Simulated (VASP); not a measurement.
**Molecular dynamics, with input and output: H (part 5 of 7)**

The same run, continued: H (16 atoms in the cell); Kohn-Sham DFT of a periodic cell, PBE, VASP PAW PBE potentials, recommended, no spin polarisation (VASP 6.6.1); cutoff 520 eV, 2×2×2 k-mesh, fermi-dirac of 0.2241 eV. The structure derives from a Materials Project entry. It belongs to a series of runs on one base structure; here: dynamics (NVT, Nosé–Hoover thermostat) at 2600 K, volume × 1.1.

Geometry of the input (Å; fractional positions):
```
0.0000  5.2995  4.2755
0.0000  -5.2995  4.2755
5.4163  0.0000  -4.2755
H  0.0576  0.5109  0.5000
H  0.5576  0.0109  0.5000
H  0.5576  0.5109  0.0000
H  0.0576  0.0109  0.0000
H  0.4891  0.4424  0.5000
H  0.9891  0.9424  0.5000
H  0.9891  0.4424  0.0000
H  0.4891  0.9424  0.0000
H  0.5109  0.5576  0.5000
H  0.0109  0.0576  0.5000
H  0.0109  0.5576  0.0000
H  0.5109  0.0576  0.0000
H  0.9424  0.4891  0.5000
H  0.4424  0.9891  0.5000
H  0.4424  0.4891  0.0000
H  0.9424  0.9891  0.0000
```

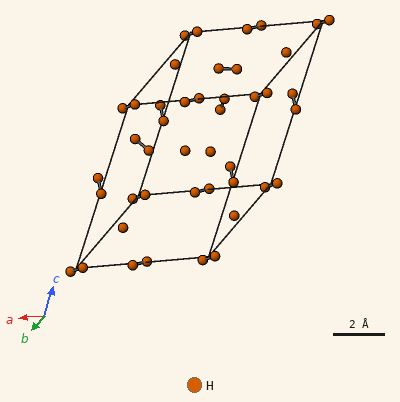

Figure 1. The geometry at step 13 of the log (ball-and-stick view of the cell of the calculation, seen at an oblique angle).

## Trajectory as extended XYZ, continued
```
16
Lattice="0.0000 5.2995 4.2755 0.0000 -5.2995 4.2755 5.4163 0.0000 -4.2755" Properties=species:S:1:pos:R:3:forces:R:3 step=5 energy=-53.71208 temperature=2363.2
H     2.8882   -2.4414    0.1612   -0.7803  -1.5480  -1.7350
H     2.7032    2.9446    0.4044    0.8361  -2.1851  -2.1654
H     5.3289    0.3302    0.3070   -0.1423  -0.6875  -0.9872
H     5.3853    0.1928   -4.0325   -0.2107   1.7100   1.5011
H     2.5594    0.0305    1.8953   -0.6497   0.7671  -2.2894
H     2.8323   -5.0057    1.9340   -0.1857  -0.5260   0.4291
H     5.3323    2.9185    1.6936   -0.2722   0.5029  -1.2597
H     5.3995   -2.4687    1.8633    0.1161  -0.7042   1.0207
H     2.7392   -0.1793    2.5286    0.6498  -0.7698   2.2849
H     2.6373    5.0176    2.4107    0.1792   0.5294  -0.4343
H     0.0565   -2.6377    2.3451    0.2823  -0.5104   1.2742
H     0.0558    2.3812    2.5112   -0.1177   0.7084  -1.0300
H     2.6218    2.3244    3.8361    0.7826   1.5499   1.7435
H     2.9377    2.3331   -0.2011   -0.8477   2.1842   2.1606
H     5.2358   -0.1140   -0.3405    0.1479   0.6800   0.9946
H     0.0340    4.9730    4.0611    0.2117  -1.6997  -1.5085
16
Lattice="0.0000 5.2995 4.2755 0.0000 -5.2995 4.2755 5.4163 0.0000 -4.2755" Properties=species:S:1:pos:R:3:forces:R:3 step=6 energy=-53.89769 temperature=2495.4
H     2.9206   -2.4598    0.1227   -0.8746  -1.4405  -1.5976
H     2.7065    2.9397    0.4121    0.9428  -2.0963  -2.0062
H     5.3104    0.3415    0.3024   -0.1262  -0.4921  -0.7319
H     5.3779    0.1934   -4.0316   -0.1477   1.0300   0.8463
H     2.5218    0.0047    1.8681    0.2521  -0.1976   0.7848
H     2.8565   -4.9998    1.9552   -0.2260  -0.5438   0.4093
H     5.3134    2.9284    1.6518   -0.0663   0.0880  -0.2554
H     5.3967   -2.4878    1.8748    0.1005  -0.4897   0.7455
H     2.7528   -0.1838    2.5859   -0.2513   0.1946  -0.7898
H     2.6238    5.0141    2.4035    0.2181   0.5479  -0.4155
H     0.0699   -2.5907    2.3390    0.0785  -0.0995   0.2746
H     0.0664    2.3826    2.5197   -0.1023   0.4947  -0.7565
H     2.6084    2.3190    3.8183    0.8774   1.4433   1.6080
H     2.9797    2.3336   -0.1676   -0.9573   2.0950   2.0003
H     5.2000   -0.0815   -0.3426    0.1334   0.4829   0.7410
H     0.0420    4.9453    4.0659    0.1490  -1.0163  -0.8567
16
Lattice="0.0000 5.2995 4.2755 0.0000 -5.2995 4.2755 5.4163 0.0000 -4.2755" Properties=species:S:1:pos:R:3:forces:R:3 step=7 energy=-53.85986 temperature=2518.7
H     2.9512   -2.4818    0.0800   -0.8803  -1.2241  -1.3422
H     2.7122    2.9298    0.4150    0.9649  -1.8569  -1.7119
H     5.2914    0.3517    0.2959   -0.0724  -0.2367  -0.3568
H     5.3701    0.1965   -4.0287   -0.0275   0.1920   0.1410
H     2.4845   -0.0216    1.8425    0.8982  -0.5243   2.5544
H     2.8804   -4.9952    1.9776   -0.2623  -0.5498   0.3797
H     5.2943    2.9387    1.6091    0.2110  -0.1860   0.7591
H     5.3942   -2.5083    1.8882    0.0526  -0.2062   0.3379
H     2.7660   -0.1878    2.6417   -0.8966   0.5204  -2.5594
H     2.6108    5.0120    2.3952    0.2530   0.5545  -0.3869
H     0.0835   -2.5436    2.3335   -0.1963   0.1707  -0.7344
H     0.0769    2.3853    2.5264   -0.0548   0.2122  -0.3509
H     2.5970    2.3171    3.8042    0.8837   1.2276   1.3543
H     3.0198    2.3391   -0.1290   -0.9825   1.8549   1.7045
H     5.1643   -0.0475   -0.3429    0.0808   0.2258   0.3676
H     0.0505    4.9150    4.0688    0.0293  -0.1736  -0.1552
16
Lattice="0.0000 5.2995 4.2755 0.0000 -5.2995 4.2755 5.4163 0.0000 -4.2755" Properties=species:S:1:pos:R:3:forces:R:3 step=8 energy=-53.67752 temperature=2468.2
H     2.9798   -2.5069    0.0337   -0.7620  -0.9008  -0.9754
H     2.7202    2.9152    0.4138    0.8493  -1.4277  -1.2632
H     5.2721    0.3613    0.2885    0.0219   0.0473   0.1048
H     5.3621    0.2001   -4.0254    0.1128  -0.5850  -0.4442
H     2.4492   -0.0495    1.8230    1.3022  -0.5575   3.4579
H     2.9038   -4.9919    2.0011   -0.2925  -0.5442   0.3429
H     5.2755    2.9485    1.5679    0.4894  -0.2991   1.5858
H     5.3917   -2.5295    1.9026   -0.0306   0.1131  -0.1686
H     2.7771   -0.1906    2.6918   -1.3008   0.5524  -3.4632
H     2.5983    5.0111    2.3859    0.2823   0.5500  -0.3509
H     0.0968   -2.4958    2.3261   -0.4722   0.2797  -1.5555
H     0.0873    2.3884    2.5323    0.0283  -0.1066   0.1542
H     2.5876    2.3181    3.7933    0.7663   0.9050   0.9888
H     3.0579    2.3491   -0.0860   -0.8697   1.4250   1.2542
H     5.1285   -0.0127   -0.3423   -0.0133  -0.0594  -0.0924
H     0.0591    4.8840    4.0712   -0.1107   0.6089   0.4254
16
Lattice="0.0000 5.2995 4.2755 0.0000 -5.2995 4.2755 5.4163 0.0000 -4.2755" Properties=species:S:1:pos:R:3:forces:R:3 step=9 energy=-53.42579 temperature=2382.9
H     3.0069   -2.5344   -0.0153   -0.4887  -0.4864  -0.5193
H     2.7304    2.8971    0.4095    0.5189  -0.7662  -0.6478
H     5.2527    0.3712    0.2814    0.1478   0.3103   0.5825
H     5.3543    0.2023   -4.0231    0.2449  -1.1941  -0.8525
H     2.4167   -0.0790    1.8116    1.5474  -0.4749   3.8829
H     2.9267   -4.9899    2.0256   -0.3166  -0.5292   0.3012
H     5.2577    2.9577    1.5301    0.7285  -0.2896   2.1681
H     5.3892   -2.5505    1.9167   -0.1417   0.4152  -0.6993
H     2.7852   -0.1921    2.7339   -1.5457   0.4690  -3.8900
H     2.5864    5.0116    2.3757    0.3050   0.5356  -0.3101
H     0.1090   -2.4468    2.3149   -0.7084   0.2649  -2.1306
H     0.0979    2.3914    2.5387    0.1393  -0.4081   0.6835
H     2.5800    2.3214    3.7846    0.4935   0.4914   0.5335
H     3.0941    2.3627   -0.0396   -0.5429   0.7627   0.6373
H     5.0923    0.0222   -0.3419   -0.1381  -0.3239  -0.5681
H     0.0675    4.8542    4.0748   -0.2423   1.2247   0.8281
16
Lattice="0.0000 5.2995 4.2755 0.0000 -5.2995 4.2755 5.4163 0.0000 -4.2755" Properties=species:S:1:pos:R:3:forces:R:3 step=10 energy=-53.16177 temperature=2294.3
H     3.0331   -2.5633   -0.0660   -0.0580  -0.0299  -0.0314
H     2.7420    2.8769    0.4036   -0.1029   0.1287   0.0964
H     5.2335    0.3819    0.2755    0.2764   0.4917   0.9670
H     5.3471    0.2016   -4.0229    0.3528  -1.6099  -1.0918
H     2.3876   -0.1098    1.8096    1.7003  -0.3518   4.0620
H     2.9490   -4.9891    2.0511   -0.3351  -0.5079   0.2579
H     5.2415    2.9663    1.4973    0.9121  -0.2039   2.5205
H     5.3863   -2.5708    1.9292   -0.2556   0.6287  -1.1298
H     2.7896   -0.1925    2.7669   -1.6987   0.3449  -4.0703
H     2.5751    5.0134    2.3646    0.3222   0.5149  -0.2677
H     0.1196   -2.3968    2.2985   -0.8883   0.1726  -2.4742
H     0.1089    2.3934    2.5467    0.2530  -0.6208   1.1122
H     2.5736    2.3258    3.7772    0.0630   0.0360   0.0470
H     3.1294    2.3783    0.0088    0.0743  -0.1331  -0.1091
H     5.0555    0.0567   -0.3429   -0.2652  -0.5073  -0.9502
H     0.0754    4.8272    4.0803   -0.3495   1.6485   1.0612
16
Lattice="0.0000 5.2995 4.2755 0.0000 -5.2995 4.2755 5.4163 0.0000 -4.2755" Properties=species:S:1:pos:R:3:forces:R:3 step=11 energy=-52.94645 temperature=2236.7
H     3.0593   -2.5927   -0.1174    0.4588   0.3728   0.3826
H     2.7534    2.8568    0.3978   -0.9998   1.1206   0.8164
H     5.2147    0.3939    0.2720    0.3629   0.5431   1.1424
H     5.3407    0.1970   -4.0253    0.4291  -1.8408  -1.1899
H     2.3623   -0.1419    1.8174    1.8028  -0.2154   4.1163
H     2.9708   -4.9896    2.0774   -0.3508  -0.4846   0.2153
H     5.2274    2.9745    1.4703    1.0347  -0.0783   2.6727
H     5.3828   -2.5897    1.9390   -0.3319   0.6937  -1.3246
H     2.7899   -0.1921    2.7905   -1.8007   0.2071  -4.1248
H     2.5644    5.0165    2.3528    0.3362   0.4924  -0.2265
H     0.1282   -2.3458    2.2759   -1.0071   0.0402  -2.6172
H     0.1206    2.3939    2.5576    0.3290  -0.6847   1.3049
H     2.5672    2.3304    3.7699   -0.4534  -0.3656  -0.3657
H     3.1652    2.3937    0.0575    0.9657  -1.1259  -0.8314
H     5.0177    0.0902   -0.3463   -0.3499  -0.5615  -1.1228
H     0.0825    4.8038    4.0885   -0.4251   1.8880   1.1522
16
Lattice="0.0000 5.2995 4.2755 0.0000 -5.2995 4.2755 5.4163 0.0000 -4.2755" Properties=species:S:1:pos:R:3:forces:R:3 step=12 energy=-52.86393 temperature=2254.6
H     3.0870   -2.6214   -0.1684    0.8881   0.6004   0.5997
H     2.7625    2.8393    0.3940   -1.9002   1.8592   1.2343
H     5.1966    0.4073    0.2711    0.3651   0.4571   1.0444
H     5.3352    0.1879   -4.0307    0.4689  -1.8968  -1.1704
H     2.3412   -0.1748    1.8353    1.8744  -0.0734   4.0972
H     2.9920   -4.9912    2.1046   -0.3670  -0.4644   0.1757
H     5.2156    2.9826    1.4494    1.0916   0.0598   2.6452
H     5.3784   -2.6072    1.9458   -0.3324   0.5974  -1.2087
H     2.7858   -0.1911    2.8043   -1.8719   0.0638  -4.1058
H     2.5545    5.0208    2.3403    0.3506   0.4730  -0.1886
H     0.1344   -2.2941    2.2467   -1.0591  -0.1055  -2.5792
H     0.1333    2.3927    2.5717    0.3294  -0.5871   1.1867
H     2.5596    2.3342    3.7615   -0.8820  -0.5923  -0.5819
H     3.2037    2.4066    0.1047    1.8595  -1.8656  -1.2524
H     4.9785    0.1229   -0.3523   -0.3496  -0.4786  -1.0214
H     0.0887    4.7847    4.0996   -0.4644   1.9537   1.1252
16
Lattice="0.0000 5.2995 4.2755 0.0000 -5.2995 4.2755 5.4163 0.0000 -4.2755" Properties=species:S:1:pos:R:3:forces:R:3 step=13 energy=-52.99051 temperature=2386.1
H     3.1173   -2.6491   -0.2187    1.0110   0.5795   0.5589
H     2.7671    2.8259    0.3931   -2.2775   1.9443   1.1419
H     5.1792    0.4221    0.2728    0.2676   0.2740   0.7009
H     5.3307    0.1741   -4.0389    0.4646  -1.7738  -1.0463
H     2.3243   -0.2084    1.8633    1.9158   0.0727   4.0080
H     3.0125   -4.9940    2.1326   -0.3884  -0.4514   0.1396
H     5.2063    2.9909    1.4346    1.0707   0.1862   2.4390
H     5.3732   -2.6234    1.9498   -0.2444   0.3856  -0.8166
H     2.7772   -0.1900    2.8083   -1.9136  -0.0839  -4.0173
H     2.5452    5.0263    2.3271    0.3697   0.4608  -0.1545
H     0.1382   -2.2420    2.2108   -1.0324  -0.2392  -2.3609
H     0.1469    2.3901    2.5889    0.2409  -0.3733   0.7912
H     2.5498    2.3366    3.7517   -1.0035  -0.5704  -0.5398
H     3.2474    2.4151    0.1495    2.2283  -1.9514  -1.1636
H     4.9380    0.1548   -0.3610   -0.2492  -0.2998  -0.6735
H     0.0938    4.7701    4.1136   -0.4597   1.8411   0.9930
16
Lattice="0.0000 5.2995 4.2755 0.0000 -5.2995 4.2755 5.4163 0.0000 -4.2755" Properties=species:S:1:pos:R:3:forces:R:3 step=14 energy=-53.30854 temperature=2622.0
H     3.1504   -2.6759   -0.2683    0.7103   0.3506   0.3219
H     2.7662    2.8172    0.3950   -1.7912   1.3396   0.6696
H     5.1621    0.4378    0.2763    0.0905   0.0583   0.2135
H     5.3274    0.1557   -4.0499    0.4036  -1.4487  -0.8210
H     2.3118   -0.2423    1.9016    1.9061   0.2198   3.8070
H     3.0325    0.3016   -2.1141   -0.4190  -0.4482   0.1057
H     5.1994    2.9999    1.4256    0.9506   0.2702   2.0376
H     5.3673   -2.6390    1.9518   -0.0868   0.1330  -0.2676
H     2.7638   -0.1890    2.8026   -1.9041  -0.2321  -3.8176
H     2.5368    5.0330    2.3134    0.3976   0.4584  -0.1230
H     0.1395   -2.1896    2.1686   -0.9051  -0.3307  -1.9455
H     0.1613    2.3866    2.6083    0.0830  -0.1183   0.2383
H     2.5375    2.3376    3.7404   -0.7007  -0.3408  -0.3014
H     3.2971    2.4190    0.1922    1.7322  -1.3470  -0.6950
H     4.8963    0.1864   -0.3714   -0.0677  -0.0896  -0.1807
H     0.0979    4.7598    4.1302   -0.3983   1.5275   0.7594
16
Lattice="0.0000 5.2995 4.2755 0.0000 -5.2995 4.2755 5.4163 0.0000 -4.2755" Properties=species:S:1:pos:R:3:forces:R:3 step=15 energy=-53.68371 temperature=2893.3
H     3.1858   -2.7021   -0.3180    0.0652   0.0433   0.0335
H     2.7610    2.8115    0.3986   -0.6749   0.4433   0.1716
H     5.1449    0.4538    0.2803   -0.1255  -0.1343  -0.2981
H     5.3249    0.1335   -4.0630    0.2675  -0.8871  -0.4970
H     2.3037   -0.2762    1.9496    1.7861   0.3496   3.3901
H     3.0517    0.2965   -2.0847   -0.4614  -0.4551   0.0716
H     5.1948    3.0096    1.4213    0.7011   0.2685   1.4198
H     5.3610   -2.6545    1.9532    0.1032  -0.0949   0.3016
H     2.7455   -0.1886    2.7876   -1.7838  -0.3630  -3.4011
H     2.5291    5.0410    2.2992    0.4370   0.4663  -0.0918
H     0.1386   -2.1373    2.1210   -0.6477  -0.3367  -1.3133
H     0.1762    2.3827    2.6286   -0.1073   0.1124  -0.3353
H     2.5232    2.3378    3.7281   -0.0539  -0.0333  -0.0118
H     3.3518    2.4196    0.2338    0.6034  -0.4510  -0.2020
H     4.8537    0.2184   -0.3824    0.1540   0.0960   0.3368
H     0.1011    4.7530    4.1489   -0.2620   0.9778   0.4263
16
Lattice="0.0000 5.2995 4.2755 0.0000 -5.2995 4.2755 5.4163 0.0000 -4.2755" Properties=species:S:1:pos:R:3:forces:R:3 step=16 energy=-53.95224 temperature=3109.8
H     3.2219    2.5708    3.9072   -0.7219  -0.2196  -0.1842
H     2.7541    2.8068    0.4026    0.5724  -0.3439  -0.1295
H     5.1273    0.4697    0.2836   -0.3389  -0.2737  -0.7430
H     5.3231    0.1089   -4.0775    0.0390  -0.0675  -0.0919
H     2.2998   -0.3098    2.0067    1.4269   0.4034   2.5536
H     3.0701    0.2902   -2.0546   -0.5163  -0.4701   0.0343
H     5.1918    3.0201    1.4205    0.2987   0.1257   0.5964
H     5.3550   -2.6705    1.9554    0.2890  -0.2627   0.7909
H     2.7226   -0.1891    2.7640   -1.4243  -0.4172  -2.5647
H     2.5224    5.0502    2.2845    0.4884   0.4823  -0.0582
H     0.1361   -2.0849    2.0695   -0.2362  -0.2018  -0.4739
H     0.1910    2.3790    2.6484   -0.2934   0.2831  -0.8297
H     2.5085    2.3379    3.7157    0.7351   0.2294   0.2071
H     3.4087    2.4192    0.2756   -0.6594   0.3366   0.0928
H     4.8109    0.2510   -0.3928    0.3744   0.2265   0.7885
H     0.1037    4.7485    4.1689   -0.0332   0.1706   0.0114
16
Lattice="0.0000 5.2995 4.2755 0.0000 -5.2995 4.2755 5.4163 0.0000 -4.2755" Properties=species:S:1:pos:R:3:forces:R:3 step=17 energy=-53.98532 temperature=3194.6
H     3.2567    2.5434    3.8558   -1.4646  -0.3798  -0.2836
H     2.7485    2.8013    0.4063    1.6206  -0.8693  -0.2195
H     5.1085    0.4852    0.2852   -0.5179  -0.3524  -1.0710
H     5.3213    0.0837   -4.0924   -0.2804   0.9590   0.3374
H     2.2994   -0.3428    2.0706    0.5780   0.2184   0.9591
H     3.0875    0.2827   -2.0240   -0.5806  -0.4888  -0.0087
H     5.1895    3.0311    1.4210   -0.2358  -0.1986  -0.3302
H     5.3495   -2.6873    1.9595    0.4444  -0.3610   1.1485
H     2.6960   -0.1906    2.7340   -0.5749  -0.2320  -0.9701
H     2.5168    5.0606    2.2695    0.5489   0.5020  -0.0193
H     0.1331   -2.0324    2.0163    0.3085   0.1136   0.4711
H     0.2053    2.3760    2.6664   -0.4491   0.3845  -1.1926
H     2.4955    2.3386    3.7036    1.4800   0.3891   0.3084
H     3.4648    2.4196    0.3181   -1.7260   0.8626   0.1752
H     4.7684    0.2846   -0.4014    0.5626   0.2948   1.1239
H     0.1062    4.7444    4.1892    0.2867  -0.8421  -0.4289
16
Lattice="0.0000 5.2995 4.2755 0.0000 -5.2995 4.2755 5.4163 0.0000 -4.2755" Properties=species:S:1:pos:R:3:forces:R:3 step=18 energy=-53.69811 temperature=3099.7
H     3.2883    2.5147    3.8032   -2.0583  -0.4354  -0.2758
H     2.7467    2.7935    0.4096    2.3720  -1.1498  -0.1686
H     5.0883    0.5000    0.2842   -0.6428  -0.3759  -1.2619
H     5.3189    0.0607   -4.1066   -0.6356   1.9856   0.6780
H     2.3004   -0.3756    2.1376   -1.1442  -0.5733  -1.7679
H     3.1036    0.2739   -1.9932   -0.6488  -0.5054  -0.0588
H     5.1865    3.0416    1.4208   -0.7805  -0.6601  -1.1137
H     5.3451   -2.7051    1.9664    0.5528  -0.3942   1.3543
H     2.6677   -0.1927    2.7013    1.1478   0.5606   1.7567
H     2.5125    5.0724    2.2543    0.6129   0.5192   0.0264
H     0.1307   -1.9791    1.9636    0.8658   0.5651   1.2762
H     0.2187    2.3738    2.6817   -0.5575   0.4212  -1.4040
H     2.4859    2.3403    3.6921    2.0758   0.4437   0.3024
H     3.5173    2.4221    0.3615   -2.4990   1.1450   0.1164
H     4.7269    0.3193   -0.4074    0.6976   0.3071   1.3225
H     0.1095    4.7382    4.2087    0.6422  -1.8521  -0.7833
16
Lattice="0.0000 5.2995 4.2755 0.0000 -5.2995 4.2755 5.4163 0.0000 -4.2755" Properties=species:S:1:pos:R:3:forces:R:3 step=19 energy=-53.14335 temperature=2863.9
H     3.3151    2.4849    3.7495   -2.4691  -0.4093  -0.1924
H     2.7507    2.7830    0.4124    2.8529  -1.2543  -0.0454
H     5.0665    0.5140    0.2801   -0.7010  -0.3559  -1.3130
H     5.3149    0.0422   -4.1193   -0.8989   2.6432   0.7992
H     2.2986   -0.4101    2.2007   -3.8110  -2.4090  -5.2510
H     3.1183    0.2639   -1.9623   -0.7143  -0.5143  -0.1157
H     5.1817    3.0507    1.4179   -1.1063  -1.0586  -1.4366
H     5.3420   -2.7240    1.9767    0.6040  -0.3737   1.4065
H     2.6420   -0.1934    2.6726    3.8148   2.3966   5.2406
H     2.5096    5.0855    2.2390    0.6736   0.5282   0.0785
H     0.1304   -1.9241    1.9136    1.2057   0.9488   1.6257
H     0.2308    2.3727    2.6937   -0.6081   0.4039  -1.4607
H     2.4813    2.3430    3.6813    2.4885   0.4169   0.2213
H     3.5641    2.4274    0.4054   -3.0033   1.2513  -0.0154
H     4.6868    0.3550   -0.4101    0.7672   0.2745   1.3806
H     0.1143    4.7274    4.2264    0.9061  -2.4883  -0.9231
16
Lattice="0.0000 5.2995 4.2755 0.0000 -5.2995 4.2755 5.4163 0.0000 -4.2755" Properties=species:S:1:pos:R:3:forces:R:3 step=20 energy=-52.76234 temperature=2712.9
H     3.3361    2.4538    3.6951   -2.6991  -0.3284  -0.0658
H     2.7616    2.7693    0.4152    3.1150  -1.2414   0.1065
H     5.0428    0.5272    0.2728   -0.6832  -0.3046  -1.2259
H     5.3087    0.0301   -4.1302   -0.9293   2.6091   0.6570
H     2.2875   -0.4505    2.2514   -5.7309  -4.4541  -6.8865
H     3.1313    0.2526   -1.9315   -0.7693  -0.5120  -0.1764
H     5.1742    3.0573    1.4115   -1.0194  -1.1200  -1.1639
H     5.3403   -2.7439    1.9904    0.5889  -0.3109   1.3051
H     2.6254   -0.1884    2.6564    5.7354   4.4419   6.8768
H     2.5084    5.1000    2.2239    0.7236   0.5255   0.1342
H     0.1331   -1.8665    1.8674    1.1342   0.9891   1.3864
H     0.2415    2.3726    2.7022   -0.5925   0.3436  -1.3636
H     2.4827    2.3468    3.6709    2.7202   0.3358   0.0974
H     3.6038    2.4357    0.4496   -3.2922   1.2414  -0.1763
H     4.6483    0.3915   -0.4096    0.7608   0.2112   1.3001
H     0.1214    4.7106    4.2420    0.9371  -2.4251  -0.8064
```

Time and hardware: the PBE dynamics run behind this (16 atoms in its input) needed 16 min of wall time on one MPI rank of Intel Xeon Platinum 8488C (Sapphire Rapids). The command was `mpirun -np 1 vasp_std > vasp.out`. The host was shared with other jobs, which can slow a run.
